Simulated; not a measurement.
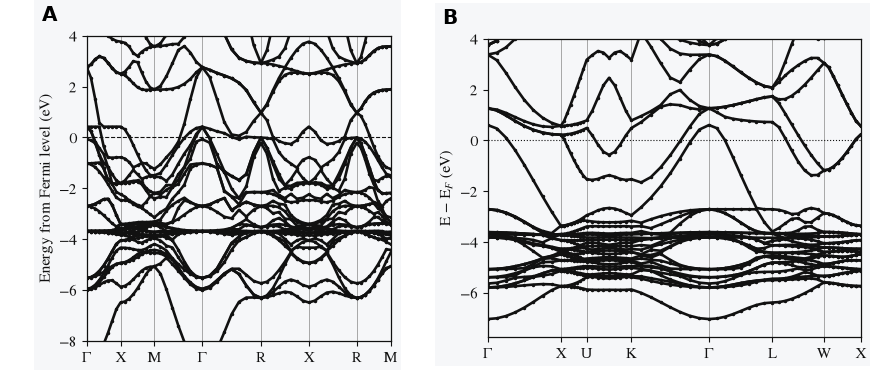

Two computed band structures (energies from the Fermi level, put mid-gap where there is a gap).

Question: Match each plot to its system.
1. LuPt₃, space group Pm-3m, 4 atoms in the cell; PBE, the program
2. NaAg₂, space group Fd-3m (No. 227), 6 atoms in the cell; PBE, the program

Answer: A is 1 (LuPt₃: metal, path Γ–X–M–Γ–R–X–R–M); B is 2 (NaAg₂: metal, path Γ–X–U–K–Γ–L–W–X).

Cost: of two timed runs behind this (inputs of 4 to 6 atoms), the shorter took 16 s of wall time and the longer 59 s, on 1 to 2 threads (processor not recorded). The program was a development build.
